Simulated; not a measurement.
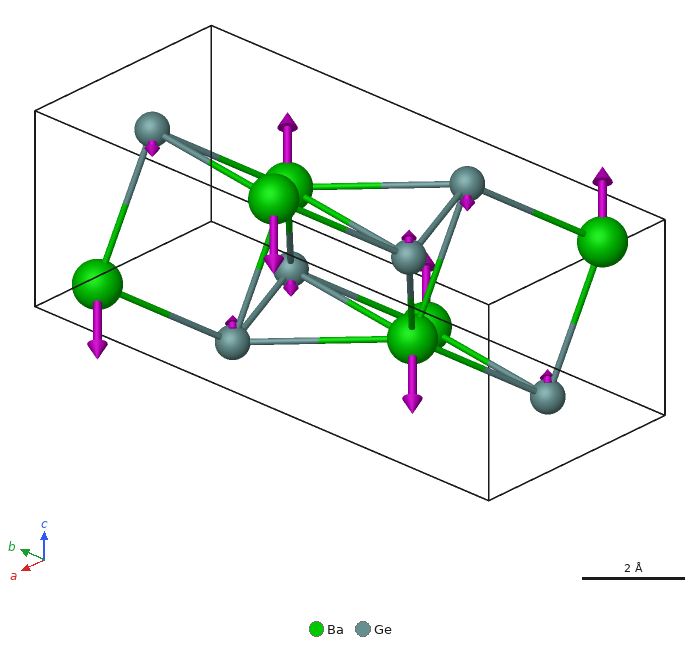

One vibrational mode of solid BaGe at the zone centre. The purple arrows give the relative displacements of the atoms. The picture is a ball-and-stick view of the conventional cell (2 times the calculation's cell), seen from a free direction. Lengths and directions refer to the drawn axes.

These are results of DFT PBE, scalar-relativistic, plane waves, PAW, not measurements. Settings: plane-wave cutoff 420 eV; k-point mesh 10 × 10 × 10; occupations fermi dirac; smearing width 0.15 eV; no spin polarisation.

The frequencies depend somewhat on the k-mesh and the smearing.

Question: What mode is this, and where does it lie in the spectrum?

Answer: This is the B₃g mode at 69 cm⁻¹, the lowest optical level, Raman-active by symmetry. All motion is along c; atoms of one kind move against one another, with no net shift of any sublattice; the kinetic energy is shared as Ba 97 %, Ge 3 %.

Cost: the PBE phonon run behind this took 3.3 min of wall time on 2 threads (processor not recorded). The program was a development build.
